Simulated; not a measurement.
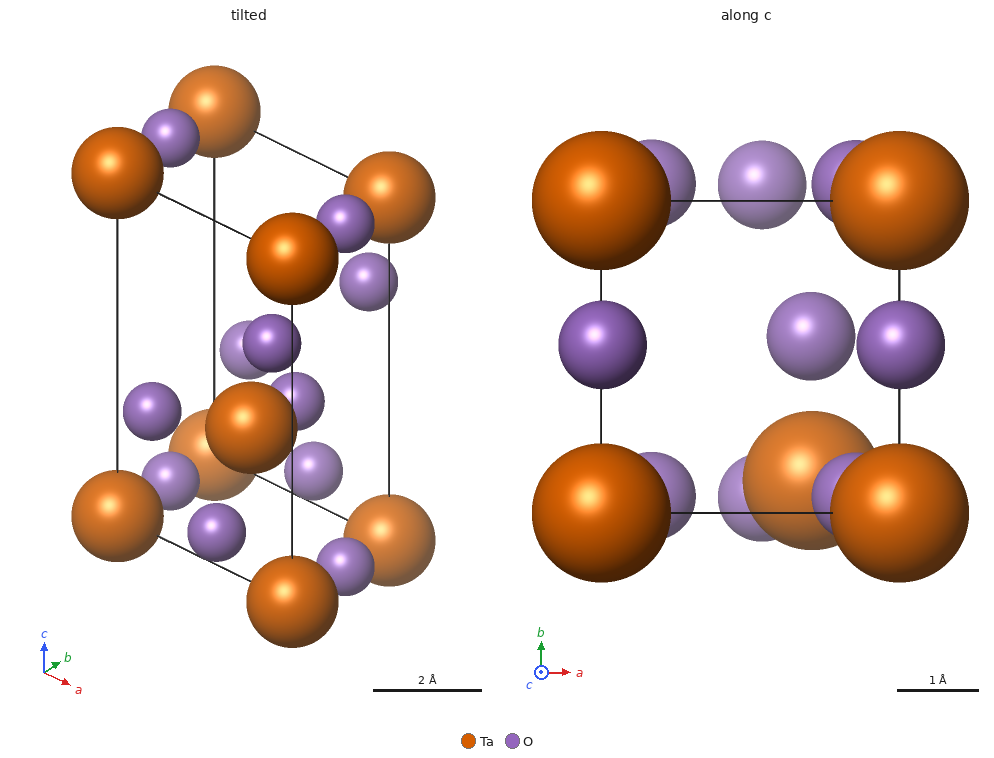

The image is a spheres-only drawing of a crystal, viewed slightly off an axis and along the c axis. Lines trace the edges of the unit cell.

Ta₂O₅, a = 3.84 Å, b = 3.86 Å, c = 6.78 Å, α = 90.00°, β = 106.37°, γ = 90.00°.

Method used: DFT PBEsol, scalar-relativistic, plane waves, PAW. It ran with a kinetic-energy cutoff of 420 eV, an 8×8×4 mesh of k-points, Gaussian smearing of 0.05 eV, no spin polarisation.

Question: What does the calculation say: metal or gapped?

Answer: A semiconductor at this level, with a gap of 2.66 eV on the k-mesh (the true edges may lie between mesh points, so the gap can be somewhat smaller).

Question: What is the computed pressure?

Answer: The computed pressure is 2.5 GPa (compressed: it would expand). The stress isn't hydrostatic: its largest component is 12.1 GPa in size.

The initial geometry was a structure listed in the Materials Project. The cell was then strained or its atoms displaced on purpose. An electronic-structure calculation with the program was run on it.

At this level of theory the run's own cell isn't at rest (forces up to 1.3 eV/Å), so its distances can differ from those at equilibrium, the more so the softer the solid.

The PBEsol single point behind this (7 atoms in its input) took 3.8 s of wall time on 2 threads of AMD EPYC 9R45 (Zen 5), with a peak memory of 0.64 GiB. Command: `dft run input.yaml --threads 2 --pin off --max-ram 5120MiB --backend cpu --events-out ev --progress --plain --runs-dir out`. The host was shared, and the program was a development build.
